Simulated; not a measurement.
Geometry relaxation of KMgH3

System: KMgH3 (Pm-3m, 5 atoms in the cell).
Method: DFT PBE, scalar-relativistic, plane waves, PAW, no spin polarisation.

The structure derives from an entry of the Crystallography Open Database. It belongs to a series of runs on one base structure; here: structure reported for this formula (Pm-3m, No. 221).

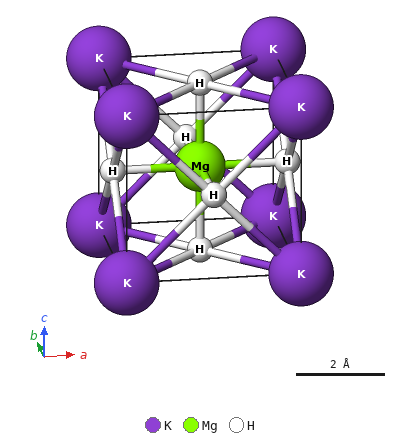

Figure 1. The input geometry (ball-and-stick view of the cell of the calculation, seen at an oblique angle). An atom can appear more than once, as a periodic image.

The input:
```yaml
crystal:
  lattice:
    - [4.025, 0.0, 0.0]
    - [0.0, 4.025, 0.0]
    - [0.0, 0.0, 4.025]
  atoms:
    - { symbol: K, position: [0.0, 0.0, 0.0] }
    - { symbol: Mg, position: [0.5, 0.5, 0.5] }
    - { symbol: H, position: [0.0, 0.5, 0.5] }
    - { symbol: H, position: [0.5, 0.0, 0.5] }
    - { symbol: H, position: [0.5, 0.5, 0.0] }
basis:
  ecutwfc: 420
kpoints:
  mp_grid: { grid: [8, 8, 8] }
hamiltonian:
  xc: pbe
scf:
  occupations: { method: gaussian, width: 0.02 }
output:
  forces: true
  stress: true
  eigenvalues: true
  write_density: true
  write_potential: true
  elf: true
  volumetric_format: npy
relax:
  adjacent_minimum: "off"
  f_tol: 0.01
  max_steps: 80
  cell: { stress_tol: 0.05 }
```

Launched with:
```bash
dft run input.yaml --threads 1 --pin off --max-ram 2560MiB --backend cpu --events-out ev --progress --plain --runs-dir out
```

Output:
```
Engine: dft, aarch64-unknown-linux-gnu
Pseudopotentials: kind: paw
Pseudopotential: K, paw, valence charge 9, recommended cutoff 420 eV (normal), K.paw
Pseudopotential: Mg, paw, valence charge 10, recommended cutoff 420 eV (normal), Mg.paw
Pseudopotential: H, paw, valence charge 1, recommended cutoff 420 eV (normal), H.paw
Functional definition: PBE
  parameter kappa = 0.804
  parameter beta = 0.06672455060314922
  exchange = pbe_x(kappa = kappa, mu = beta*pi^2/3)
  correlation = pbe_c(beta = beta)
Crystal: 5 atoms, lattice volume = 65.208 Å³
Basis set: ecut = 420 eV, 1309 PW (Γ), exchange–correlation on 54×54×54 points (8 copies of the dense FFT grid, shifted against one another)
Bands: 16, of which v1, the nominal top of the filled ones, is band 11 counted from 1 (10 counted from 0)
Symmetry: 48 space group operations
Space group: Pm-3m (ITA 221), of the structure as read, at distance tolerance 4.0e-5 Å
k-points: 35 of 512
Non-local potential: K, projectors of the file, l = 0: 3, l = 1: 2, l = 2: 2
Non-local potential: Mg, projectors of the file, l = 0: 3, l = 1: 2, l = 2: 1
Non-local potential: H, projectors of the file, l = 0: 2, l = 1: 1
PAW form: soft (Blöchl's): semilocal exchange-correlation on the pseudo side does not see the compensation charge
PAW one-centre angular grid: K, 110 points (default); XC on 64 Gauss nodes
PAW one-centre angular grid: Mg, 110 points (default); XC on 64 Gauss nodes
PAW one-centre angular grid: H, 110 points (default); XC on 64 Gauss nodes
Initial density: superposition of atomic densities (neutral atoms: chi_scale 0, normalization atom), corrected by the library's trained network
Initial wavefunctions: pseudopotential atomic-orbital guess
Functional: x = pbe(κ = 0.804, μ = 0.2195149727645171), c = pbe(β = 0.06672455060314922)
SCF iter   1: F=—  HF=-3510.504566 eV  |F-HF|=—  |Δ(HF+E_count)|=         —  Δρ=3.84e-4  dr2=3.78e-5  ethr=1.77e-3  ⟨swp⟩=6.2  Hψ=3237  notcnv=0
preconditioner: auto → Resta (q_TF=auto, 2.276 Å⁻¹)  ε∞=2.4  [insulator: Δε(μ)=2.445 eV  Ē_g=13.705 eV  σ=0.020 eV  W_gap=1.00  n_scr=18 (ndim 8)  ℏωp=15.9 eV  f_vac=0.000  D(μ)=0.00/eV (n_scr^D=0)  ε∞_Penn≈2.4]
SCF iter   2: F=—  HF=-3510.503661 eV  |F-HF|=—  |Δ(HF+E_count)|=   9.05e-4  Δρ=2.28e-4  dr2=2.33e-5  ethr=1.72e-7  ⟨swp⟩=3.0  Hψ=1503  notcnv=0  defer=3
SCF iter   3: F=—  HF=-3510.503688 eV  |F-HF|=—  |Δ(HF+E_count)|=   2.64e-5  Δρ=1.23e-4  dr2=7.11e-6  ethr=1.06e-7  ⟨swp⟩=2.5  Hψ=897  notcnv=0  defer=5
SCF iter   4: F=—  HF=-3510.503708 eV  |F-HF|=—  |Δ(HF+E_count)|=   2.01e-5  Δρ=3.67e-5  dr2=4.83e-7  ethr=3.23e-8  ⟨swp⟩=2.0  Hψ=910  notcnv=0  defer=5
iter 5 did not close the SCF: its close was put off for the readings that it lacked (scf_convergence_deferred on its scf_iter line)
SCF iter   5: F=-3510.503708 eV  HF=-3510.503708 eV  |F-HF|=5.99e-9  |Δ(HF+E_count)|=   2.12e-7  Δρ=5.53e-6  dr2=1.24e-8  ethr=2.20e-9  ⟨swp⟩=2.7  Hψ=905  notcnv=0  defer=5
SCF iter   6: F=-3510.503708 eV  HF=-3510.503708 eV  |F-HF|=3.68e-11  |Δ(HF+E_count)|=   2.39e-9  Δρ=3.29e-7  dr2=4.60e-11  ethr=5.64e-11  ⟨swp⟩=8.2  Hψ=3484  notcnv=0
SCF 1 converged in 6 iterations: F = -3510.503708 eV  dr2 = 4.60e-11
  greatest PAW one-centre occupation: 1.000 electrons in one spin orbital (limit 2), on the Mg atom at site 1 (counted from 0), in its partial waves of l = 0
relax step   1: F+E_penalty+E_count = -3510.50370759 eV  Δ(F+E_penalty+E_count) = +0.000e0 eV  max|allowed force component| = 3.211e-29 eV/Å  Δτ_max = 0.0000 Å  P = -0.035 GPa  Ω = 65.208 Å³  (6 SCF iters, accepted)
Initial density: handed on by an earlier stage of this run
Initial wavefunctions: pseudopotential atomic-orbital guess (no wavefunctions were taken with the density)
iter 1 solved again at ethr=8.58e-8 eV; its pass at ethr=3.10e-3 eV (dr2=1.89e-5 eV) is discarded
SCF iter   1: F=—  HF=-3510.503807 eV  |F-HF|=—  |Δ(HF+E_count)|=         —  Δρ=9.46e-6  dr2=3.06e-8  ethr=8.58e-8  ⟨swp⟩=3.1  Hψ=4709  notcnv=0
preconditioner: auto → Resta (q_TF=auto, 2.276 Å⁻¹)  ε∞=2.4  [insulator: Δε(μ)=2.451 eV  Ē_g=13.703 eV  σ=0.020 eV  W_gap=1.00  n_scr=18 (ndim 8)  ℏωp=15.9 eV  f_vac=0.000  D(μ)=0.00/eV (n_scr^D=0)  ε∞_Penn≈2.4]
SCF iter   2: F=—  HF=-3510.503708 eV  |F-HF|=—  |Δ(HF+E_count)|=   9.96e-5  Δρ=5.53e-6  dr2=7.82e-9  ethr=1.39e-10  ⟨swp⟩=3.0  Hψ=1282  notcnv=0
SCF iter   3: F=—  HF=-3510.503708 eV  |F-HF|=—  |Δ(HF+E_count)|=  6.95e-10  Δρ=3.40e-6  dr2=3.10e-9  ethr=3.55e-11  ⟨swp⟩=2.0  Hψ=700  notcnv=0
SCF iter   4: F=—  HF=-3510.503708 eV  |F-HF|=—  |Δ(HF+E_count)|=  9.92e-10  Δρ=1.64e-6  dr2=8.44e-10  ethr=1.41e-11  ⟨swp⟩=2.0  Hψ=715  notcnv=0
SCF iter   5: F=—  HF=-3510.503708 eV  |F-HF|=—  |Δ(HF+E_count)|=  4.66e-10  Δρ=1.12e-6  dr2=4.11e-10  ethr=3.84e-12  ⟨swp⟩=1.0  Hψ=560  notcnv=0
SCF iter   6: F=—  HF=-3510.503708 eV  |F-HF|=—  |Δ(HF+E_count)|=  1.78e-10  Δρ=7.46e-7  dr2=1.83e-10  ethr=1.87e-12  ⟨swp⟩=1.1  Hψ=599  notcnv=0
SCF iter   7: F=—  HF=-3510.503708 eV  |F-HF|=—  |Δ(HF+E_count)|=  9.28e-11  Δρ=4.24e-7  dr2=5.96e-11  ethr=1.00e-12  ⟨swp⟩=2.0  Hψ=940  notcnv=0
SCF iter   8: F=-3510.503708 eV  HF=-3510.503708 eV  |F-HF|=6.82e-12  |Δ(HF+E_count)|=  3.32e-11  Δρ=2.13e-7  dr2=1.49e-11  ethr=1.00e-12  ⟨swp⟩=4.9  Hψ=1964  notcnv=0
SCF 2 converged in 8 iterations: F = -3510.503708 eV  dr2 = 1.49e-11
relax step   2: F+E_penalty+E_count = -3510.50370759 eV  Δ(F+E_penalty+E_count) = -1.137e-11 eV  max|allowed force component| = 4.775e-29 eV/Å  Δτ_max = 0.0000 Å  P = -0.035 GPa  Ω = 65.208 Å³  stress off target by 3.52e-2 GPa  SCF on the basis re-selected at this cell (its energy is not comparable with the rows above)  (8 SCF iters)
```

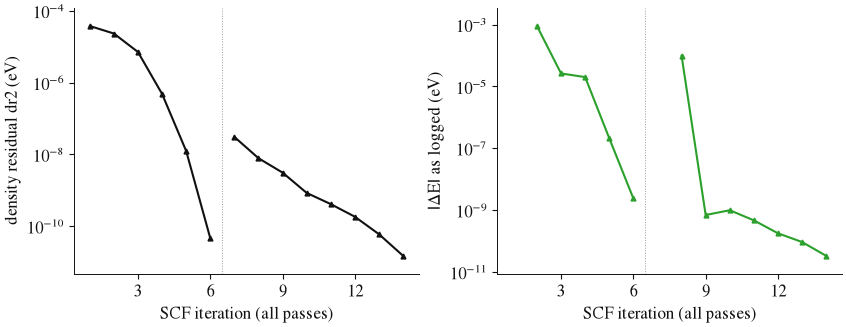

Figure 2. Convergence of the self-consistent field: density residual dr2 and size of the energy change against the SCF iteration. The dotted lines part the SCF passes of the relaxation: geometry steps, rejected trials and re-solves on a re-selected basis. The passes take 6 and 8 iterations.

```
basis re-selected at this cell: Δ(F+E_penalty+E_count) = -1.137e-11 eV, ΔP = -0.000 GPa vs the last step (what re-selecting the basis moved, of the pressure what is left beyond the Pulay correction that the steps carried, after the strain that the cell walked since its last selection, with what the two solves' SCF thresholds leave and, on support functions, any second-order correction that the steps lacked; it is no measure of the basis error at this ecutwfc). This SCF's stress stands 3.52e-2 GPa from its target on what of the cell is left free (relax.cell.stress_tol is 5.00e-2 GPa) and its largest allowed force component is 4.77e-29 eV/Å (relax.f_tol is 1.00e-2 eV/Å): within both
SCF converged after 8 iterations
Free energy (F): -3510.503708 eV
Harris-Foulkes:  -3510.503708 eV  (|F-HF|=6.82e-12)
Internal energy: -3510.503708 eV  (E = F + TS)
E sigma→0 (E₀):  -3510.503708 eV
Fermi energy:    4.263749 eV
--- Per-component energies (eV) ---
  E_band       = -473.153935
  E_kinetic    = 371.493875
  E_local      = -2263.135434  (includes V_loc(G=0)·N_el)
  E_nonlocal   = 111.942309
  E_hartree    = 801.759290
  E_xc         = -192.022429
  E_vxc        = -238.309934  (∫ρ·V_xc dr)
  E_paw        = -1075.661574  (= ΣΔE_a)
  E_vpaw       = -58.659847  (= ΣTr[D̂ρ^β])
  E_aug_tail   = -0.003364  (compensation charges beyond the density's cutoff)
  E_ewald      = -1264.876380
  E_smearing   = -0.000000  (= −TS)
  E_closure    = -0.000000  (closes the sum)
  Σ components = -3510.503708   (vs F -3510.503708, Δ=0.00e0)
--- Forces (eV/Å), atoms counted from 1 ---
  atom   1  K     -0.00000000     0.00000000    -0.00000000
  atom   2  Mg     0.00000000    -0.00000000     0.00000000
  atom   3  H      0.00000000     0.00000000    -0.00000000
  atom   4  H     -0.00000000    -0.00000000    -0.00000000
  atom   5  H     -0.00000000     0.00000000     0.00000000
  max |Σ_I F_I| component: 5.58e-29 eV/Å
--- Stress (GPa, compression-positive) ---
       -0.035201       0.000000       0.000000
        0.000000      -0.035201       0.000000
        0.000000       0.000000      -0.035201
  P = ⅓ Tr σ = -0.0352 GPa (-0.352 kbar)
--- Band table (eV; the first three rows and the last of 35) ---
  k-point 0: bands = ["-71.1900", "-37.9425", "-37.9425", "-37.9425", "-25.8836", "-9.3418", "-9.3418", "-9.3418", "-2.3819", "2.5981", "2.5981", "8.9034", "8.9034", "8.9034", "11.2059", "11.2059"]
  k-point 1: bands = ["-71.1900", "-37.9428", "-37.9425", "-37.9425", "-25.8819", "-9.3789", "-9.3389", "-9.3389", "-2.2337", "2.3558", "2.6553", "8.8449", "8.8449", "8.9745", "10.7891", "11.3614"]
  k-point 2: bands = ["-71.1900", "-37.9433", "-37.9425", "-37.9425", "-25.8776", "-9.4660", "-9.3318", "-9.3318", "-1.8142", "1.7098", "2.8020", "8.6967", "8.6967", "9.3390", "9.9631", "11.7418"]
  k-point 34: bands = ["-71.1899", "-37.9439", "-37.9439", "-37.9439", "-25.8497", "-9.4760", "-9.4760", "-9.4760", "0.9873", "0.9873", "0.9873", "5.4890", "8.7927", "8.7927", "8.7927", "13.2322"]
--- Relaxed structure (1 steps of the walk, 1 accepted, 1 SCFs on fresh bases) ---
  F+E_penalty+E_count = -3510.50370759 eV   max|allowed force component| = 4.775e-29 eV/Å   (the final SCF, on the basis selected at the relaxed cell)
  cell:  # Å, volume = 65.2075 Å³
    - [4.025, 0.0, 0.0]
    - [0.0, 4.025, 0.0]
    - [0.0, 0.0, 4.025]
  atoms:
    - { symbol: K, position: [0.0, 0.0, 0.0] }
    - { symbol: Mg, position: [0.5, 0.5, 0.5] }
    - { symbol: H, position: [0.0, 0.5, 0.5] }
    - { symbol: H, position: [0.5, 0.0, 0.5] }
    - { symbol: H, position: [0.5, 0.5, 0.0] }
```

Trajectory as extended XYZ (Å, eV, eV/Å), 2 frames, from step=1 to step=2:
```
5
Lattice="4.0250 0.0000 0.0000 0.0000 4.0250 0.0000 0.0000 0.0000 4.0250" Properties=species:S:1:pos:R:3:forces:R:3 step=1 energy=-3510.50371 pressure_GPa=-0.04
K     0.0000    0.0000    0.0000    0.0000   0.0000   0.0000
Mg    2.0125    2.0125    2.0125    0.0000   0.0000   0.0000
H     0.0000    2.0125    2.0125    0.0000   0.0000   0.0000
H     2.0125    0.0000    2.0125    0.0000   0.0000   0.0000
H     2.0125    2.0125    0.0000    0.0000   0.0000   0.0000
5
Lattice="4.0250 0.0000 0.0000 0.0000 4.0250 0.0000 0.0000 0.0000 4.0250" Properties=species:S:1:pos:R:3:forces:R:3 step=2 energy=-3510.50371 pressure_GPa=-0.04
K     0.0000    0.0000    0.0000    0.0000   0.0000   0.0000
Mg    2.0125    2.0125    2.0125    0.0000   0.0000   0.0000
H     0.0000    2.0125    2.0125    0.0000   0.0000   0.0000
H     2.0125    0.0000    2.0125    0.0000   0.0000   0.0000
H     2.0125    2.0125    0.0000    0.0000   0.0000   0.0000
```

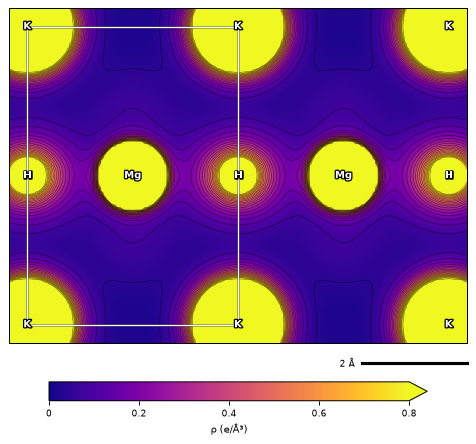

Figure 3. Valence pseudo-density on the (011) plane of the conventional cell. The section cuts through K, Mg and H sites. Mg–H (2.01 Å): ρ at the midpoint is about 0.19 e/Å³. K–H (2.85 Å): the density is about 0.07 e/Å³ at the midpoint, with its minimum of 0.06 e/Å³ about 1.6 Å from K. Away from the nuclei the density in this plane falls to 0.02 e/Å³ at its lowest. The fields are those of the smooth PAW valence density.

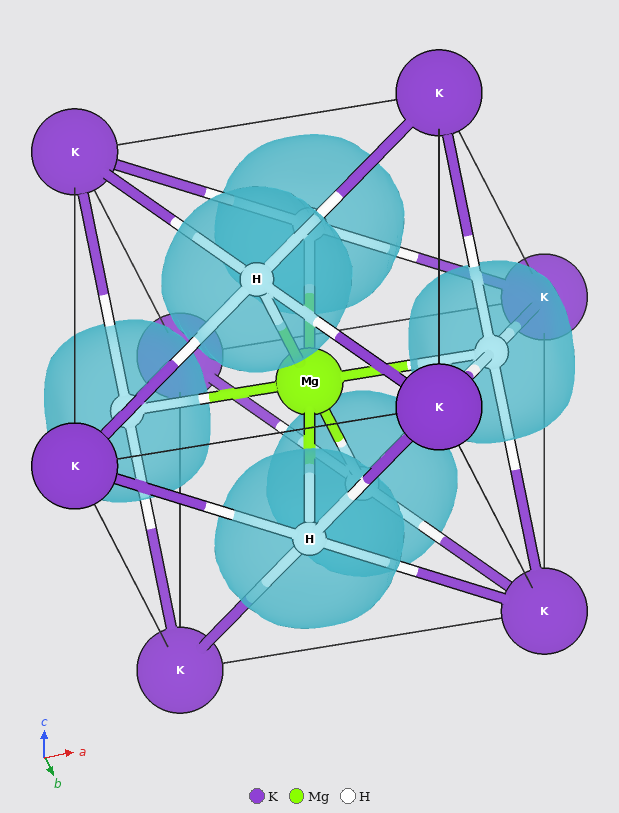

Figure 4. Isosurface of the electron localisation function at 0.75 (cyan), seen at an oblique angle. Core shells and regions of very low density are left out. Sticks mark near contacts. The outline is the cell set on symmetry axes. Along the contacts the grid gives the following. Mg–H (2.01 Å): the ELF climbs to about 1 towards the hydrogen, as it does in any bond to H. K–H (2.85 Å): the ELF climbs to about 1 towards the hydrogen.

Results in brief:

| quantity | value |
| --- | --- |
| outcome | converged |
| space group (tolerance 0.01 Å) | Pm-3m (221) |
| electrons treated | 22 |
| free energy | −3510.5037 eV |
| Fermi energy | 4.264 eV |
| gap on the k-point mesh | 2.45 eV |
| pressure | −0.04 GPa |
| final volume | 65.21 Å³ |
| largest force (length of the vector) at the end | under 0.001 eV/Å |
| final cell | a = 4.025 Å, b = 4.025 Å, c = 4.025 Å, α = 90.00°, β = 90.00°, γ = 90.00° |
| hardware | 1 thread of Arm Neoverse N1, 24 GiB of memory available, shared host |
| wall time | 9.7 s |
| peak memory | 0.32 GiB |
